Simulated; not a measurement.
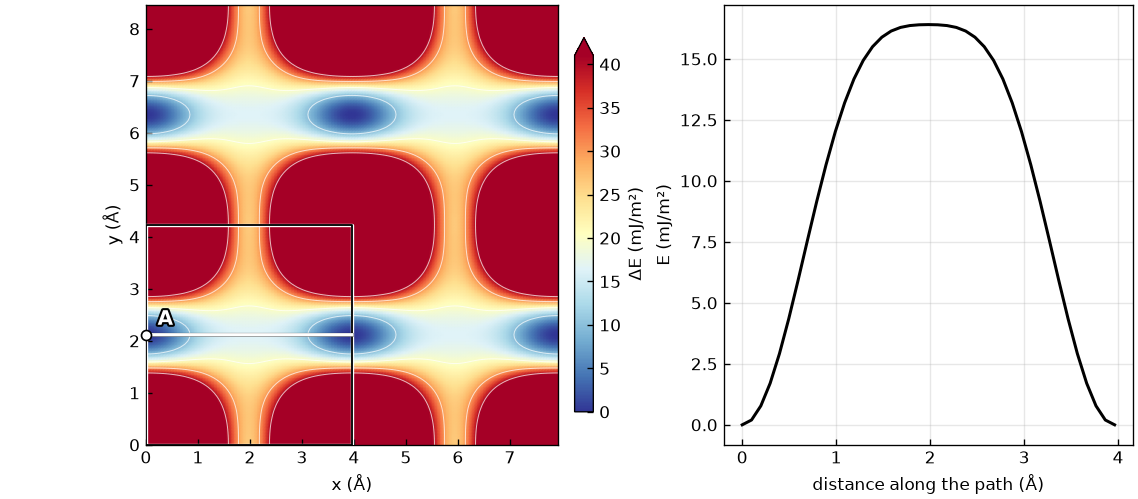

A bilayer of two GeSe sheets (8 atoms in the cell). The upper layer of a bilayer is slid over the lower one; relaxed at each slide: nothing; the origin of the map has Se6 above Se3; the distance between the facing planes is held at 3.16 Å. Places are given modulo a cell vector. The map is drawn in real space over the plane of the slide. Grid: 6 × 6 points; 16 points were computed and 20 follow by symmetry. Energies: mJ/m², counted from the lowest grid point. At a held distance the lowest stacking need not be the one that binds best once the distance relaxes. All numbers below come from DFT PBE+D3(BJ), scalar-relativistic, plane waves, PAW. Settings: cutoff 420 eV, k-mesh 7×6×1, gaussian smearing 0.05 eV, no spin polarisation.

In the figure: a smooth colour map with a few white contour lines, a line along the lowest path, the outline of one cell of the 2 × 2 shown, one colour for all values above the top of the scale, the energy along the path at the right, the start A. Between grid points the surface is interpolated.

Describe the path and its barrier.

The easiest path leads from the well at (0/6, 3/6) of the cell vectors to its copy one period on. Its highest point lies about 16 mJ/m² above the bottom of the first well on the interpolated surface, at (3/6, 3/6) of the cell vectors. This is the barrier on the constrained surface; relaxing the other coordinates would change it. Long-range motion along the hardest cell direction needs about 27 mJ/m², so the motion is anisotropic.

PAW datasets: the set soft_1.

Timing: the run behind this (8 atoms in its input) took 19 min of wall time on 2 threads of Arm Neoverse N1. Command: `dft run input.yaml --threads 2 --pin off --max-ram 6144MiB --backend cpu --events-out ev --progress --plain --runs-dir out`. The host was shared, and the program was a development build.
